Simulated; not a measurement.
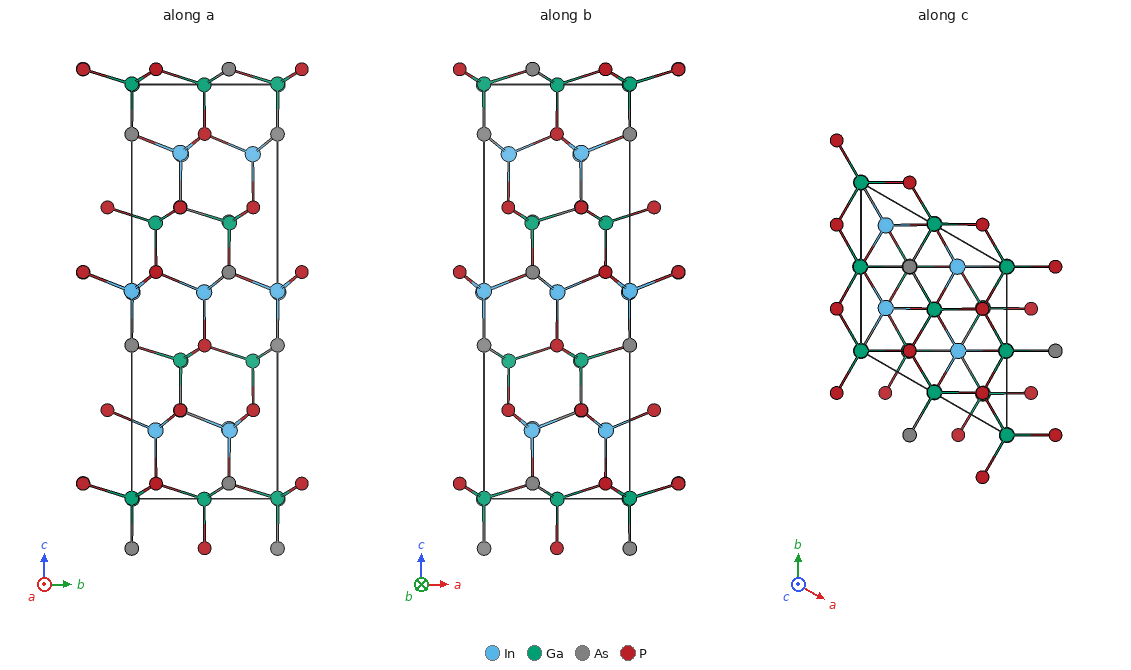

Ball-and-stick representation of a periodic structure, projected along the a axis, along the b axis and along the c axis. The lines enclose the conventional unit cell; boundary atoms appear with their images. Some neighbours outside the box are added.

The lattice constants are a = 8.073 Å, b = 8.073 Å, c = 19.866 Å, α = 90.00°, β = 90.00°, γ = 120.00°.

Sticks mark As–Ga up to 3.13 Å, As–In up to 3.25 Å, Ga–P up to 2.98 Å, In–P up to 3.18 Å (cut-off distances).

The composition is In$_{2}$Ga$_{2}$AsP$_{3}$.

What lattice type does the structure have?

Rhombohedral (trigonal R) lattice; the crystal system is trigonal.

What is the coordination of In?

Each In has three P and one As in a tetrahedral arrangement (about 2.5 Å to P, 2.6 Å to As).

Give the coordination environment of Ga.

Each Ga has three P and one As in a tetrahedral arrangement (about 2.4 Å to P, 2.4 to 2.5 Å to As).

How do the bonded atoms link up through the crystal?

The bonds build a three-dimensional framework.

Its origin is a structure listed in the Materials Project, with elements exchanged, so it need not be a known form of the compound. What is shown is the relaxed result from DFT PBEsol, scalar-relativistic, plane waves, PAW.

Cost: a run of the PBEsol cell relaxation behind this (16 atoms in its input) took 2.7 min of wall time on 2 threads of Intel Xeon 6975P-C (Granite Rapids), with a peak memory of 1.4 GiB. Command: `dft run input.yaml --threads 2 --pin off --max-ram 5120MiB --backend cpu --events-out ev --progress --plain --runs-dir out`. The host was shared with other jobs. The program was a development build.
